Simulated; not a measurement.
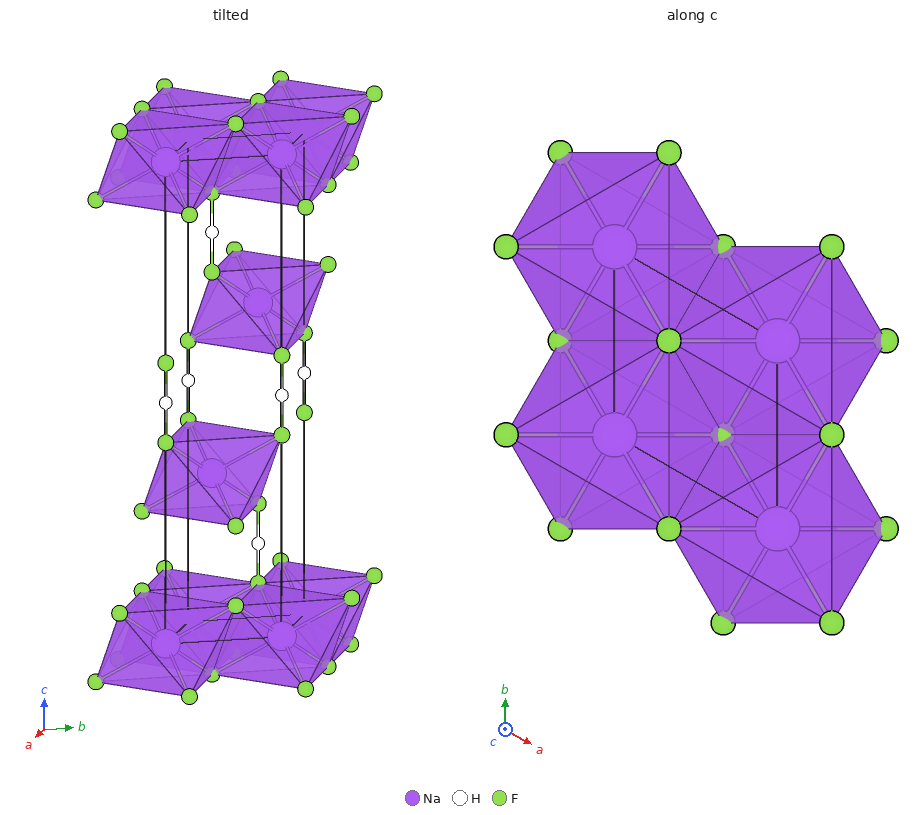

We look at a polyhedral model of the crystal slightly off an axis and along the c axis. The wireframe shows the conventional unit cell. A few atoms beyond the faces are included.

NaHF₂, delafossite (3R) type, space group R-3m (No. 166), a = 3.474 Å, b = 3.474 Å, c = 13.827 Å, α = 90.00°, β = 90.00°, γ = 120.00°. The starting point was a structure as deposited in the Crystallography Open Database. Earlier steps of the study may have refined or changed the cell and positions. The program was used for an electronic-structure calculation on it.

This one geometry was computed with an electronic-structure code (DFT, plane waves, PAW) at three levels of theory: r2SCAN, PBE+D3(BJ) and PBEsol.

**Which level gives the highest pressure at this volume, and what does that say about its equilibrium volume?**

Highest: PBE+D3(BJ) (0.0 GPa) and PBEsol (-0.3 GPa), which points to the largest equilibrium volume. Lowest, with the smallest volume: r2SCAN (-1.6 GPa). Levels within 0.5 GPa of each other can't be told apart.

**How does the band gap change with the level of theory?**

PBEsol: a gap of 6.89 eV, indirect; PBE+D3(BJ): a gap of 6.94 eV, indirect; r2SCAN: a gap of 7.69 eV, indirect.

**Collect the results in a table.**

| level | cutoff (eV) | k-mesh of the run's cell | gap (eV) | pressure (GPa) |
| --- | --- | --- | --- | --- |
| r2SCAN | 500 | 9×9×9 | 7.69 | -1.6 |
| PBE+D3(BJ) | 420 | 9×9×9 | 6.94 | 0.0 |
| PBEsol | 420 | 9×9×9 | 6.89 | -0.3 |

Gaps are taken on the k-mesh, the band path or extra points of each run.

Wall times with 4 atoms in the input: PBEsol single point, 33 s; PBE+D3(BJ) single point, 35 s; r2SCAN single point, 42 s. They ran on one thread of Intel Xeon Platinum 8488C (Sapphire Rapids). Launch command: `dft run input.yaml --threads 1 --pin off --max-ram 2560MiB --backend cpu --events-out ev --progress --plain --runs-dir out`. The times give a sense of scale, and aren't a controlled comparison. The hosts were shared, and the program was a development build.
